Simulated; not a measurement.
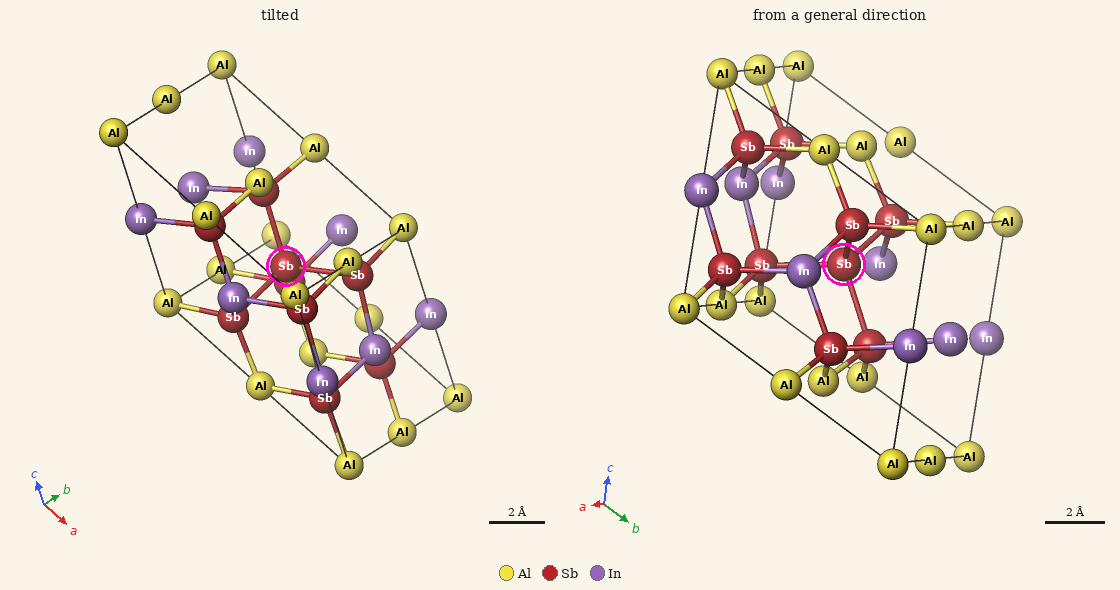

The crystal in a ball-and-stick representation, seen slightly off an axis and from a general direction. The outline marks the supercell. The host is AlInSb₂, in a cell of 16 sites, and the cell carries a charge of +2. A ring marks the defect's site.

How does this supercell depart from the perfect host?

Answer. Antimony on an indium site (an antisite). It is bonded to four Sb in a tetrahedral arrangement at about 2.9 Å.

The atoms were relaxed in the host's cell with DFT PBE, scalar-relativistic, plane waves, PAW.

Run time: the PBE relaxation behind this (16 atoms in its input) needed 4.1 min on 4 threads of Intel Xeon at 2.5 GHz (Skylake/Cascade Lake), with a peak memory of 2 GiB. The machine was shared, and the program was a development build.
